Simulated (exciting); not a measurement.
System: As.

Input file:

```
<input>
  <title>As</title>
  <structure speciespath="./" tshift="false">
    <crystal scale="1">
      <basevect>3.554191034589 2.052013150466 6.640614754561</basevect>
      <basevect>-3.554191034589 2.052013150466 6.640614754561</basevect>
      <basevect>0.000000000000 -4.104026301121 6.640614754561</basevect>
    </crystal>
    <species speciesfile="As.xml" rmt="2">
      <atom coord="0.226000000000 0.226000000000 0.226000000000"/>
      <atom coord="0.774000000000 0.774000000000 0.774000000000"/>
    </species>
  </structure>
  <groundstate do="fromscratch" ngridk="6 6 6" rgkmax="8" gmaxvr="14" lmaxapw="10" lmaxmat="10" lmaxvr="8" xctype="GGA_PBE_SOL" stype="Gaussian" swidth="0.00073499" nempty="10" ValenceRelativity="iora*" epsengy="1e-05" epspot="1e-05" maxscl="60" tforce="true" outputlevel="normal"/>
  <properties>
    <chargedensityplot>
      <plot3d>
        <box grid="21 21 21">
          <origin coord="0 0 0"/>
          <point coord="1 0 0"/>
          <point coord="0 1 0"/>
          <point coord="0 0 1"/>
        </box>
      </plot3d>
    </chargedensityplot>
    <elfplot>
      <plot3d>
        <box grid="21 21 21">
          <origin coord="0 0 0"/>
          <point coord="1 0 0"/>
          <point coord="0 1 0"/>
          <point coord="0 0 1"/>
        </box>
      </plot3d>
    </elfplot>
    <exccplot>
      <plot3d>
        <box grid="21 21 21">
          <origin coord="0 0 0"/>
          <point coord="1 0 0"/>
          <point coord="0 1 0"/>
          <point coord="0 0 1"/>
        </box>
      </plot3d>
    </exccplot>
  </properties>
</input>
```

Command:

```sh
OMP_NUM_THREADS=4 exciting_smp
```

Below, planes, directions and counts refer to the conventional cell (a = 3.76 Å, b = 3.76 Å, c = 10.54 Å, α = 90.00°, β = 90.00°, γ = 120.00°).

Space group R-3m.

These are results of Kohn-Sham DFT of a periodic cell, PBEsol, all-electron LAPW+lo, shipped species files in exciting, not measurements.

### What can the converged electron density and electron localisation function tell about the bonding?

As–As (2.51 Å): ρ at the midpoint is about 0.51 e/Å³; the ELF peaks at about 0.70 between the atoms.

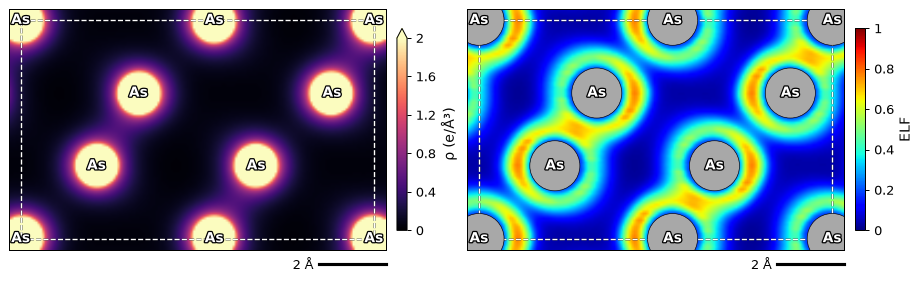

Computed electron density and electron localisation function on the (110) plane of the conventional cell, in this order. Grey discs cover the atomic cores in the ELF map. 

The calculation treats all electrons.

Timing: the PBEsol single point behind this (2 atoms in its input) took 44 s of wall time on 4 threads of Intel Xeon 6975P-C (Granite Rapids). The host was shared with other jobs, which can slow a run.
